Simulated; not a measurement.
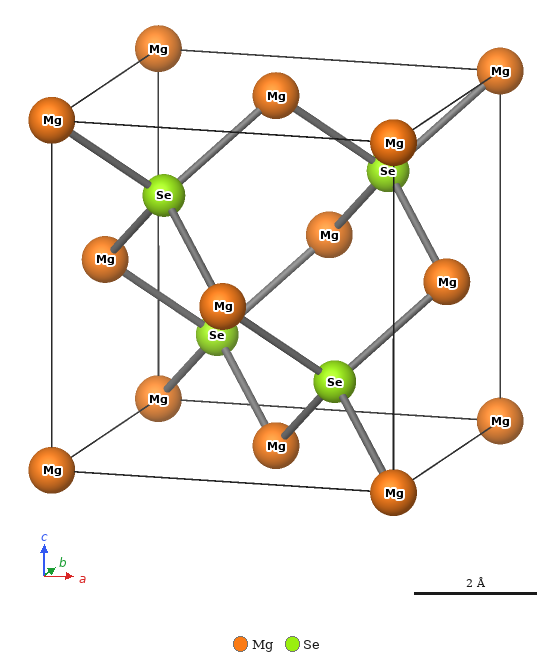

Lattice vibrations of a crystal of MgSe relaxed at 1 GPa, space group F-43m (No. 216), at the zone centre. Style: ball-and-stick. Shown: the conventional cell (4 times the calculation's cell), slightly off an axis. Lengths and directions refer to the drawn axes.

Method: DFT PBEsol, scalar-relativistic, plane waves, PAW.

Input file:
```yaml
crystal:
  lattice:
    - [0.0, 2.9485820959, 2.9485820959]
    - [2.9485820959, 0.0, 2.9485820959]
    - [2.9485820959, 2.9485820959, 0.0]
  atoms:
    - { symbol: Mg, position: [0.0, 0.0, 0.0] }
    - { symbol: Se, position: [0.25, 0.25, 0.25] }
basis:
  ecutwfc: 420
kpoints:
  mp_grid: { grid: [8, 8, 8] }
hamiltonian:
  xc: pbesol
scf:
  occupations: { method: fixed }
output:
  eigenvalues: true
phonons:
  method: dfpt
  dielectric: true
  rigid_motions: translations
  eigenvectors: true
```

Run as
```bash
dft run input.yaml --threads 1 --pin off --max-ram 1228MiB --backend cpu --events-out ev --progress --plain --runs-dir out
```

Frequencies are those without the non-analytic (LO–TO) term.

Give the spectrum at this point.

Answer. The calculation's cell holds 2 atoms, so there are 3 optical modes, in 1 level. The optical modes span T₂. No level is unstable.

```tsv
level	symmetry	frequency (cm⁻¹)	activity
1	T₂	278	infrared- and Raman-active
```

The modes drawn as arrows (one member of each degenerate set):

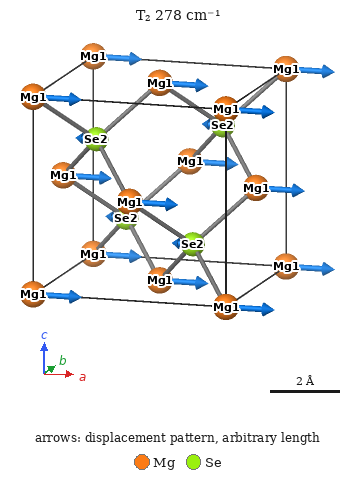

Timing: the PBEsol phonon run behind this took 2 min (wall time) on one thread (processor not recorded). The program was a development build.
